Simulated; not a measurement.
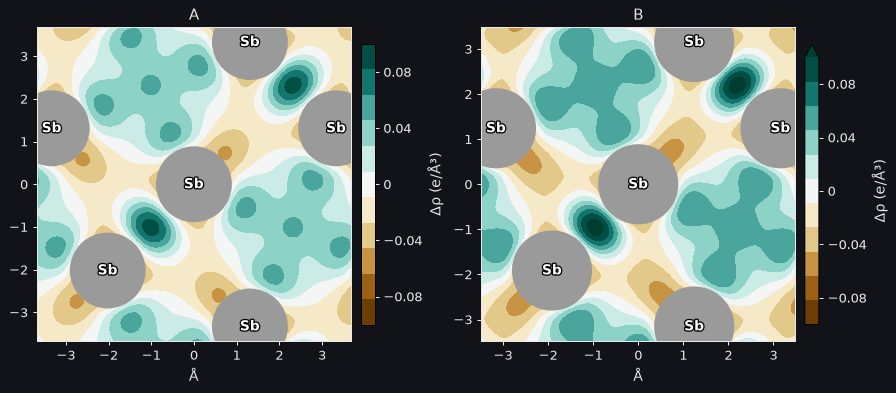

TiSb2: deformation density on the (001) plane of the conventional cell at two volumes, with the same fractional coordinates and one colour scale. Grey discs cover the cores.

Space group I4/mcm.

These are results of DFT PBE, scalar-relativistic, plane waves, PAW, not measurements.

**How do the two volumes compare, and how does the bonding charge respond?**

A is the larger cell: B has 85 % of the volume of A.
- From A to B, Sb–Sb goes from 2.85 to 2.70 Å, and Δρ at its midpoint from +0.09 to +0.11 e/Å³.
- The pressure is 2 GPa in A and 24 GPa in B.
- Bader charges in A: Ti +1.03 and Sb −0.51 e; in B: Ti +0.96 and Sb −0.48 e.
- The rearranged charge is 0.19 e an atom in A and 0.20 e in B.
- The scaled cell isn't relaxed: forces reach 0.5 eV/Å.

Run times: 31 s (base cell) and 28 s (scaled cell), on 2 threads of Arm Neoverse V2, with other jobs on the host.
